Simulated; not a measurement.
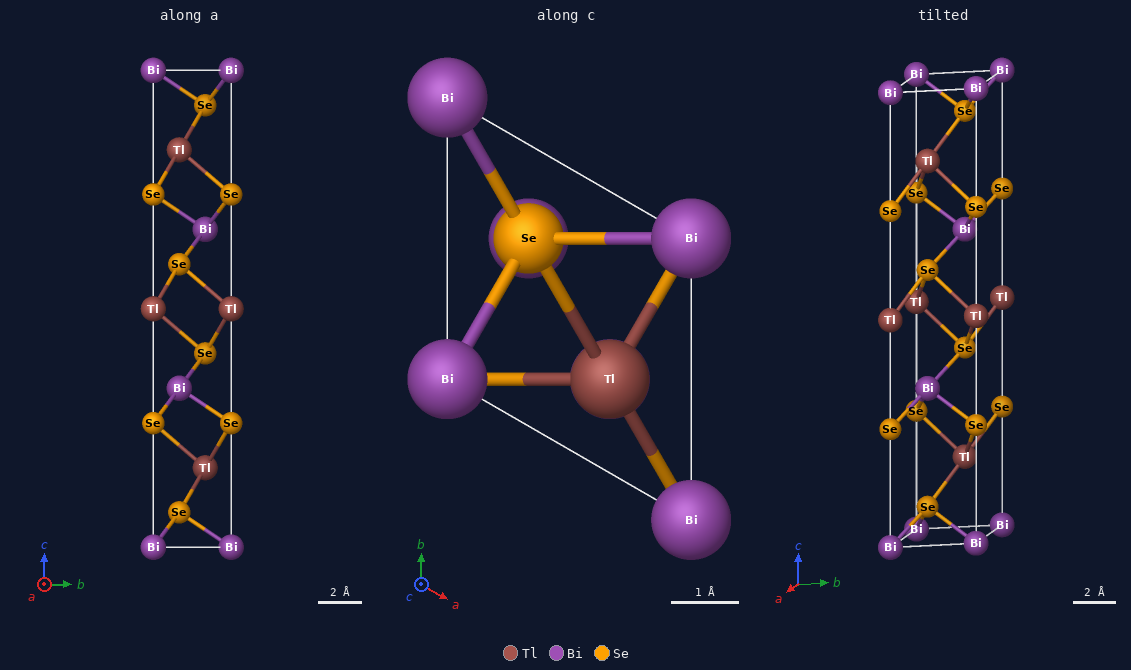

This ball-and-stick model is shown along the a axis, along the c axis and slightly off an axis. The conventional unit cell is outlined; an atom on or near a face, edge or corner is repeated at each equivalent position.

Size of the cell: a = 4.251 Å, b = 4.251 Å, c = 22.555 Å, α = 90.00°, β = 90.00°, γ = 120.00°.

Contacts drawn as bonds: Bi–Se up to 3.48 Å, Se–Tl up to 3.44 Å (cut-off distances).

Q: What composition does the cell have?

A: TlBiSe2. The cell holds 3 Tl, 3 Bi, 6 Se, counting shared atoms by their share.

Q: What are the crystal system and the lattice centring?

A: Rhombohedral (trigonal R) lattice; the crystal system is trigonal.

Q: What space-group symmetry does the structure have?

A: R-3m (No. 166), with Tl on 3b, Bi on 3a and Se on 6c.

Q: Which textbook structure type do you recognise?

A: Α-NaFeO₂ type.

Q: In how many dimensions do the bonds extend?

A: The bonds build a three-dimensional framework.

The structure comes from a structure listed in the Materials Project. A relaxation with DFT, r2SCAN+rVV10, plane waves, PAW gave the geometry drawn.

Time and hardware: the r2SCAN+rVV10 relaxation behind this (4 atoms in its input) needed 73 s (wall time) on 2 threads of Arm Neoverse V1, with a peak memory of 0.92 GiB. Command: `dft run input.yaml --threads 2 --pin off --max-ram 2211MiB --backend cpu --events-out ev --progress --plain --runs-dir out`. The host was shared, so the time is rough. The program was a development build.
